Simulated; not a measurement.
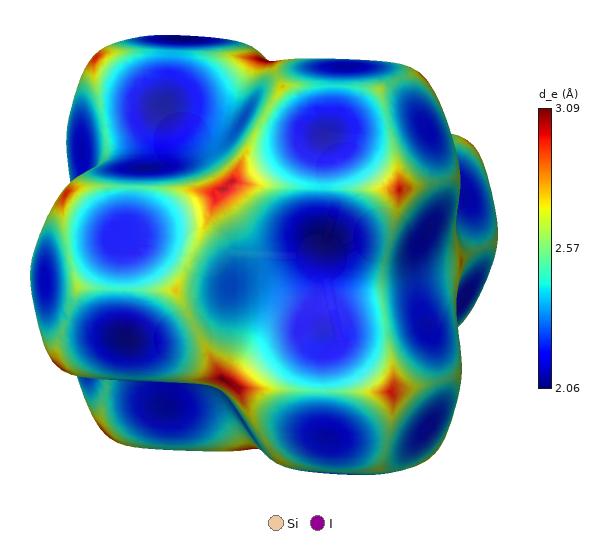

Hirshfeld surface computed for the Si₂I₆ molecule in SiI₃ (R-3, No. 148), coloured by d_e.

The surface is where the fragment's share of the procrystal density (the sum of the densities of spherically averaged neutral Hartree-Fock atoms) equals one half. d_i and d_e are the distances from the surface to the nearest nucleus inside and outside. Van der Waals radii (Alvarez): Si 2.19 Å, I 2.04 Å. From Rb on the atoms have core potentials, so only their outer electrons count.

Origin of the cell: a calculation's input that goes back to an entry of the Crystallography Open Database (an earlier step may have relaxed or displaced it).

```cif
data_structure
_symmetry_space_group_name_H-M 'R-3:H'
_symmetry_Int_Tables_number 148
_cell_length_a 7.1436
_cell_length_b 7.1436
_cell_length_c 22.2130
_cell_angle_alpha 90.000
_cell_angle_beta 90.000
_cell_angle_gamma 120.000
_cell_volume 981.68
loop_
_atom_site_label
_atom_site_type_symbol
_atom_site_symmetry_multiplicity
_atom_site_Wyckoff_symbol
_atom_site_fract_x
_atom_site_fract_y
_atom_site_fract_z
_atom_site_occupancy
Si1 Si 6 c 0.00000 0.00000 0.05252 1
I1 I 18 f 0.32029 0.32622 0.08578 1
```

> Which contact with the surroundings is the closest relative to the atoms' sizes?

I···I at 4.13 Å, 101 % of the sum of the van der Waals radii.

> How is the surface shared among contacts (both directions of a pair summed)?

I···I 99 %, I···Si 0.9 %.

> Give the size and shape of the surface.

It encloses about 319 Å³, has an area of about 270 Å² and a globularity of 0.84 (1 for a sphere).

The PBE+D3(BJ) single point behind this (16 atoms in its input) took 2.7 s (wall time) on 4 threads (processor not recorded). Launch command: `dft run input.yaml --threads 4 --pin off --max-ram 5120MiB --backend cpu --events-out ev --progress --plain --runs-dir out`. The program was a development build.
